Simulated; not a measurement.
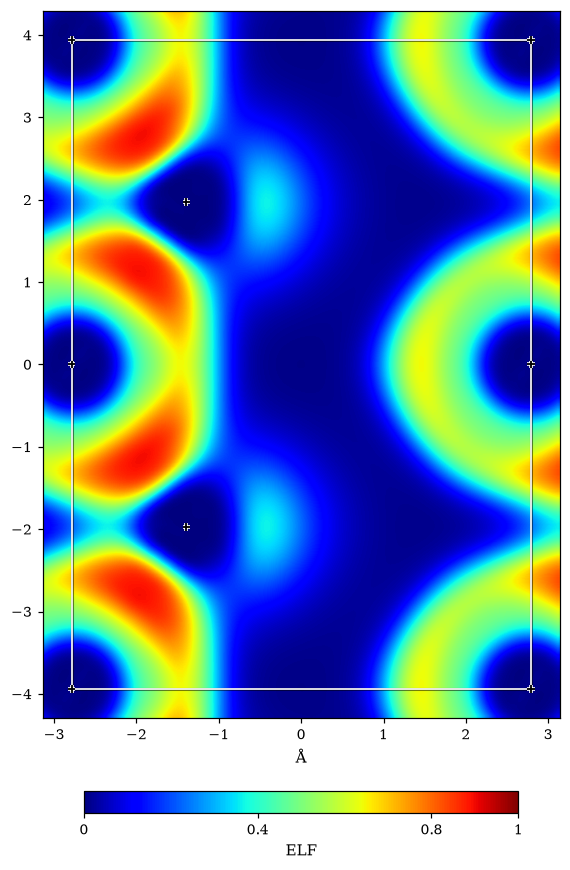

The ELF on a plane through atoms (crosses mark nuclei in the plane).

The calculation used Kohn-Sham DFT of a periodic cell, r2SCAN, built-in PAW.

Candidates:
A. Pd, a = 3.19 Å, b = 3.19 Å, c = 3.19 Å, α = 90.00°, β = 90.00°, γ = 90.00°. Space group Im-3m; a cell that goes back to a database of computed crystals (as listed there, or changed since), not necessarily the ambient phase; computed pressure about −11 GPa in this cell.
B. SiO$_{2}$, a = 8.94 Å, b = 8.94 Å, c = 5.22 Å, α = 90.00°, β = 90.00°, γ = 90.00°. Space group I4/mmm; a cell that goes back to a database of computed crystals (as listed there, or changed since), not necessarily the ambient phase.
C. BeTe, a = 5.58 Å, b = 5.58 Å, c = 5.58 Å, α = 90.00°, β = 90.00°, γ = 90.00°. Space group F-43m; computed pressure about 3 GPa in this cell.

Q: Which system is this?

A: Candidate C: BeTe on the (110) plane of the conventional cell, which holds Te and Be. Be–Te (2.41 Å): the ELF peaks at about 0.90 between the atoms, as expected for a covalent bond.

Wall-clock times: r2SCAN single point (2 runs), 3 to 8.7 s each on 1 to 2 threads; r2SCAN band structure (12 atoms), 71 s on 4 threads. They ran on Intel Xeon at 2.3 GHz or Intel Xeon at 2.5 GHz (Skylake/Cascade Lake). The times give a sense of scale, and aren't a controlled comparison. The hosts were shared with other jobs. The program was a development build.
